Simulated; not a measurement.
**Mending a single-point calculation on Cu**

System: Cu (C2/m, 3 atoms in the cell).
Method of run A: DFT, r2SCAN, plane waves, PAW, no spin polarisation.

The structure derives from a Materials Project entry. Some settings of this run were made unusual or wrong on purpose. Text and figures count atoms from 1; the logs count them from 0 in places.

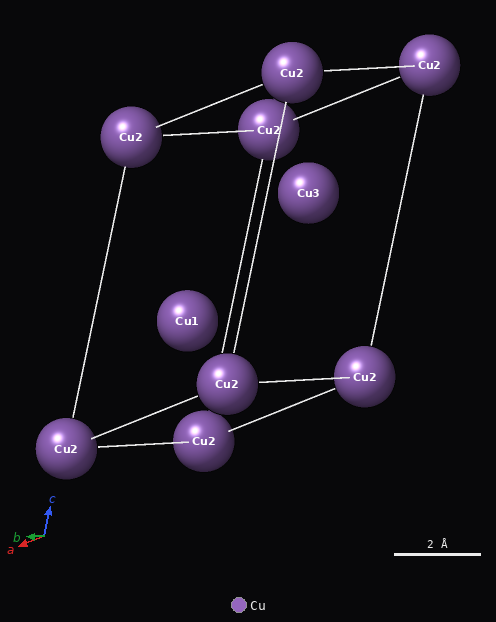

The structure as given in the input (spheres-only view of the reduced cell, seen at an oblique angle; atoms are numbered from 1 in the order of the input).

## Input, run A
```yaml
crystal:
  lattice:
    - [7.89381438, 0.0, -0.00942211]
    - [-3.94690719, 6.83624866, 0.00471106]
    - [-2.63620251, 0.0, 4.03957449]
  atoms:
    - { symbol: Cu, position: [0.3333333333, 0.6666666667, 0.0] }
    - { symbol: Cu, position: [0.0, 0.0, 0.0] }
    - { symbol: Cu, position: [0.6666666667, 0.3333333333, 0.0] }
basis:
  ecutwfc: 500
kpoints:
  mp_grid: { grid: [9, 9, 16] }
hamiltonian:
  xc: r2scan
scf:
  occupations: { method: gaussian, width: 0.1 }
  max_iter: 50
output:
  forces: true
  eigenvalues: true
  stress: true
```

Launched with:
```bash
dft run input.yaml --threads 8 --pin off --max-ram 20480MiB --backend cpu --events-out ev --progress --plain --runs-dir out
```

Hardware: 8 threads of Arm Neoverse V2, 24 GiB of memory available, shared host.

## Output, shortened to warnings, some set-up lines, iterations and results (run A)
```
Basis set: ecut = 500 eV, 5555 PW (Γ), exchange–correlation on 240×240×144 points (64 copies of the dense FFT grid, shifted against one another)
Symmetry: 12 space group operations
k-points: 365 of 1296
Initial density: superposition of atomic densities (neutral atoms: chi_scale 0, normalization atom), corrected by the library's trained network
[...]
SCF iter   1: F=—  HF=-19882.800680 eV  |F-HF|=—  |Δ(HF+E_count)|=         —  Δρ=1.93e-2  dr2=4.69e-1  dr2_τ=7.46e-4  ethr=1.77e-3  ⟨swp⟩=6.3  Hψ=48751  notcnv=0  defer=1
SCF iter   2: F=—  HF=-19883.887593 eV  |F-HF|=—  |Δ(HF+E_count)|=    1.09e0  Δρ=8.68e-2  dr2=1.05e1  dr2_τ=3.33e-2  ethr=8.23e-4  ⟨swp⟩=3.1  Hψ=30150  notcnv=0  defer=460  …
SCF iter   3: F=—  HF=-19882.746055 eV  |F-HF|=—  |Δ(HF+E_count)|=    1.14e0  Δρ=1.09e-2  dr2=1.57e-1  dr2_τ=1.50e-3  ethr=8.23e-4  ⟨swp⟩=3.0  Hψ=29453  notcnv=0  defer=365
SCF iter   4: F=—  HF=-19882.721196 eV  |F-HF|=—  |Δ(HF+E_count)|=   2.49e-2  Δρ=2.53e-3  dr2=9.74e-3  dr2_τ=6.17e-5  ethr=2.76e-4  ⟨swp⟩=2.0  Hψ=22760  notcnv=0  defer=458
SCF iter   5: F=—  HF=-19882.720360 eV  |F-HF|=—  |Δ(HF+E_count)|=   8.36e-4  Δρ=4.61e-4  dr2=2.76e-4  dr2_τ=5.41e-6  ethr=1.71e-5  ⟨swp⟩=2.1  Hψ=18200  notcnv=0  defer=458
SCF iter   6: F=—  HF=-19882.720315 eV  |F-HF|=—  |Δ(HF+E_count)|=   4.47e-5  Δρ=2.45e-4  dr2=1.03e-4  dr2_τ=5.49e-7  ethr=4.84e-7  ⟨swp⟩=2.0  Hψ=18323  notcnv=0  defer=458
SCF iter   7: F=—  HF=-19882.720304 eV  |F-HF|=—  |Δ(HF+E_count)|=   1.10e-5  Δρ=3.11e-5  dr2=1.51e-6  dr2_τ=7.34e-9  ethr=1.81e-7  ⟨swp⟩=2.0  Hψ=18362  notcnv=0  defer=458
SCF iter   8: F=—  HF=-19882.720236 eV  |F-HF|=—  |Δ(HF+E_count)|=   6.84e-5  Δρ=1.48e-5  dr2=3.66e-7  dr2_τ=1.11e-9  ethr=2.65e-9  ⟨swp⟩=2.0  Hψ=18416  notcnv=0  defer=458
SCF iter   9: F=-19882.720236 eV  HF=-19882.720236 eV  |F-HF|=2.34e-8  |Δ(HF+E_count)|=   5.83e-8  Δρ=4.15e-6  dr2=2.79e-8  dr2_τ=8.84e-11  ethr=1.75e-10  ⟨swp⟩=9.1  Hψ=50741 …
SCF 1 converged in 9 iterations: F = -19882.720236 eV  dr2 = 2.79e-8
SCF converged after 9 iterations
Free energy (F): -19882.720236 eV
Harris-Foulkes:  -19882.720236 eV  (|F-HF|=2.34e-8)
Internal energy: -19882.702584 eV  (E = F + TS)
E sigma→0 (E₀):  -19882.711410 eV
Entropy (-TS):   -0.017651 eV (-5.884 meV/atom)
Fermi energy:    -0.977407 eV
--- Per-component energies (eV) ---
  E_band       = -2038.924395
  E_kinetic    = 896.736349
  E_local      = -20349.189706  (includes V_loc(G=0)·N_el)
  E_nonlocal   = 1259.830361
  E_hartree    = 9035.263793
  E_xc         = -229.400717
  E_vxc        = -342.116594  (∫ρ·V_xc dr)
  E_paw        = -5102.101689  (= ΣΔE_a)
  E_vpaw       = -1599.864762  (= ΣTr[D̂ρ^β])
  E_aug_tail   = 0.000442  (compensation charges beyond the density's cutoff)
  E_vtau       = 25.183544  (kinetic-family band-sum trace: ∫τ·v_τ [+ j·A + Jᵃ·Aᵃ] dr)
  E_ewald      = -5392.938093
  E_core_change = -0.903324  (= ΣΔE_core)
  E_smearing   = -0.017651  (= −TS)
  E_closure    = 0.000000  (closes the sum)
  Σ components = -19882.720236   (vs F -19882.720236, Δ=0.00e0)
--- Forces (eV/Å), atoms counted from 1 ---
  atom   1  Cu     0.00000000     0.00000000     0.00000000
  atom   2  Cu     0.00000000     0.00000000     0.00000000
  atom   3  Cu    -0.00000000     0.00000000     0.00000000
  max |Σ_I F_I| component: 3.49e-27 eV/Å
--- Stress (GPa, compression-positive) ---
       -2.765074       0.000000      -0.001868
        0.000000      -2.770128      -0.000000
       -0.001868      -0.000000      -1.826256
  P = ⅓ Tr σ = -2.4538 GPa (-24.538 kbar)
```

Question: What went wrong, and how is the input to be mended?

Answer: The input was spoiled on purpose: a lattice typed in bohr (`crystal.lattice`). Numbers in bohr are read as ångström, so the cell is 1.89 times too large and the atoms hardly bond. The run converged all the same; its numbers are those of the faulty input and shouldn't be used.

A run of the same system that converges differs from this input as follows (lines with − go, lines with + come):
```diff
-    - [7.89381438, 0.0, -0.00942211]
-    - [-3.94690719, 6.83624866, 0.00471106]
-    - [-2.63620251, 0.0, 4.03957449]
+    - [4.1772267333, 0.0, -0.0049859679]
+    - [-2.0886133667, 3.6175870454, 0.0024929839]
+    - [-1.3950183111, 0.0, 2.1376507875]
-  max_iter: 50
```

## Output, shortened to warnings, some set-up lines, iterations and results (run B)
```
Basis set: ecut = 500 eV, 817 PW (Γ), exchange–correlation on 128×128×80 points (64 copies of the dense FFT grid, shifted against one another)
Symmetry: 12 space group operations
k-points: 365 of 1296
Initial density: superposition of atomic densities (neutral atoms: chi_scale 0, normalization atom), corrected by the library's trained network
[...]
SCF iter   1: F=—  HF=-19893.589276 eV  |F-HF|=—  |Δ(HF+E_count)|=         —  Δρ=4.04e-2  dr2=2.84e-1  dr2_τ=1.96e-3  ethr=1.77e-3  ⟨swp⟩=5.0  Hψ=41802  notcnv=0  defer=194
SCF iter   2: F=—  HF=-19893.557048 eV  |F-HF|=—  |Δ(HF+E_count)|=   3.22e-2  Δρ=8.59e-3  dr2=7.02e-3  dr2_τ=3.51e-3  ethr=4.97e-4  ⟨swp⟩=2.0  Hψ=23082  notcnv=0  defer=628
SCF iter   3: F=—  HF=-19893.543484 eV  |F-HF|=—  |Δ(HF+E_count)|=   1.36e-2  Δρ=9.89e-3  dr2=2.07e-2  dr2_τ=1.27e-4  ethr=1.23e-5  ⟨swp⟩=2.0  Hψ=24293  notcnv=0  defer=628
SCF iter   4: F=—  HF=-19893.538335 eV  |F-HF|=—  |Δ(HF+E_count)|=   5.15e-3  Δρ=2.05e-3  dr2=1.11e-3  dr2_τ=5.56e-5  ethr=1.23e-5  ⟨swp⟩=2.2  Hψ=18689  notcnv=0  defer=626
SCF iter   5: F=—  HF=-19893.538607 eV  |F-HF|=—  |Δ(HF+E_count)|=   2.72e-4  Δρ=9.47e-4  dr2=2.28e-4  dr2_τ=3.26e-6  ethr=1.95e-6  ⟨swp⟩=2.0  Hψ=18195  notcnv=0  defer=626
SCF iter   6: F=—  HF=-19893.538591 eV  |F-HF|=—  |Δ(HF+E_count)|=   1.59e-5  Δρ=1.71e-4  dr2=8.14e-6  dr2_τ=8.34e-8  ethr=3.99e-7  ⟨swp⟩=2.0  Hψ=16404  notcnv=0  defer=626
SCF iter   7: F=—  HF=-19893.538582 eV  |F-HF|=—  |Δ(HF+E_count)|=   8.42e-6  Δρ=3.27e-5  dr2=2.68e-7  dr2_τ=1.39e-9  ethr=1.43e-8  ⟨swp⟩=2.0  Hψ=17212  notcnv=0  defer=626
SCF iter   8: F=-19893.538583 eV  HF=-19893.538583 eV  |F-HF|=3.69e-9  |Δ(HF+E_count)|=   1.22e-7  Δρ=5.45e-6  dr2=6.20e-9  dr2_τ=6.76e-11  ethr=1.75e-10  ⟨swp⟩=7.9  Hψ=48516 …
SCF 1 converged in 8 iterations: F = -19893.538583 eV  dr2 = 6.20e-9
SCF converged after 8 iterations
Free energy (F): -19893.538583 eV
Harris-Foulkes:  -19893.538583 eV  (|F-HF|=3.69e-9)
Internal energy: -19893.535329 eV  (E = F + TS)
E sigma→0 (E₀):  -19893.536956 eV
Entropy (-TS):   -0.003254 eV (-1.085 meV/atom)
Fermi energy:    18.711113 eV
--- Per-component energies (eV) ---
  E_band       = -1055.401508
  E_kinetic    = 903.004784
  E_local      = -11683.036727  (includes V_loc(G=0)·N_el)
  E_nonlocal   = 1184.852366
  E_hartree    = 5179.884656
  E_xc         = -253.669905
  E_vxc        = -377.515620  (∫ρ·V_xc dr)
  E_paw        = -5032.491737  (= ΣΔE_a)
  E_vpaw       = -1469.719377  (= ΣTr[D̂ρ^β])
  E_aug_tail   = 0.000432  (compensation charges beyond the density's cutoff)
  E_vtau       = 27.234360  (kinetic-family band-sum trace: ∫τ·v_τ [+ j·A + Jᵃ·Aᵃ] dr)
  E_ewald      = -10191.175874
  E_core_change = -0.903324  (= ΣΔE_core)
  E_smearing   = -0.003254  (= −TS)
  E_closure    = 0.000000  (closes the sum)
  Σ components = -19893.538583   (vs F -19893.538583, Δ=0.00e0)
--- Forces (eV/Å), atoms counted from 1 ---
  atom   1  Cu     0.00000000     0.00000000     0.00000000
  atom   2  Cu     0.00000000     0.00000000     0.00000000
  atom   3  Cu     0.00000000    -0.00000000     0.00000000
  max |Σ_I F_I| component: 1.93e-27 eV/Å
--- Stress (GPa, compression-positive) ---
       19.822696      -0.000000      -0.066817
       -0.000000      19.966159      -0.000000
       -0.066817      -0.000000      -0.048591
  P = ⅓ Tr σ = 13.2468 GPa (132.468 kbar)
```

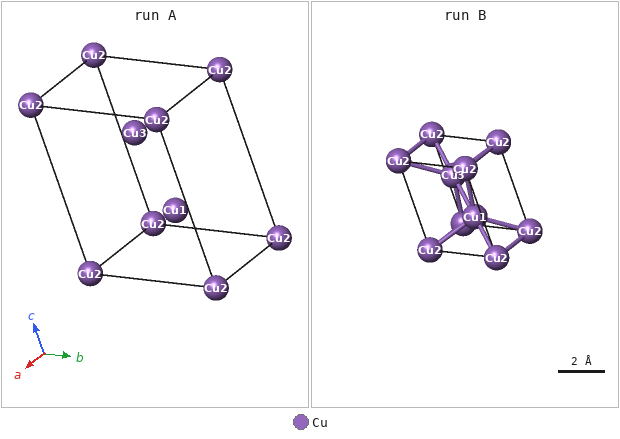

The two input geometries at one scale (ball-and-stick view of the reduced cell, seen at an oblique angle). The atoms keep their places relative to the cell (all moves are under 0.005 Å). Cell: a 4.824 → 2.553 Å (−47.1 %), b 6.625 → 3.506 Å (−47.1 %), c 7.894 → 4.177 Å (−47.1 %). Volume −85.2 %. Among the contacts that change: Cu1–Cu1 4.824 → 2.553 Å, Cu1–Cu2 4.557 → 2.412 Å.

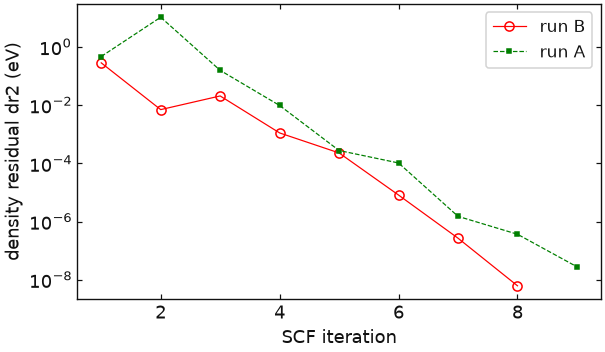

Convergence of the two runs: density residual dr2 against the SCF iteration. Run B takes 8 iterations in all, and run A takes 9.

## The two runs side by side

| quantity | run A | run B |
| --- | --- | --- |
| outcome | converged | converged |
| free energy per atom (eV) | −6627.5734 | −6631.1795 |
| energy per atom, smearing taken to zero (eV) | −6627.5705 | −6631.1790 |
| gap on the mesh (eV) | 0.00 | 0.00 |
| pressure (GPa) | −2.45 | 13.25 |
| volume per atom (Å³) | 72.61 | 10.76 |
| largest force (eV/Å) | 0.000 | 0.000 |
| SCF iterations | 9 | 8 |
| irreducible k-points | 365 | 365 |
| plane waves at Γ | 5555 | 817 |
| wall time (shared host) | 33 s | 5.1 s |

With the same functional and potentials, run B lies 3606.1 meV per atom lower. The pressure goes from −2.45 to 13.25 GPa. The volume per atom goes from 72.61 to 10.76 Å³. The SCF takes 8 iterations against 9. The plane waves at Γ go from 5555 to 817. On the same kind of shared host run B took about 0.16 times as long.
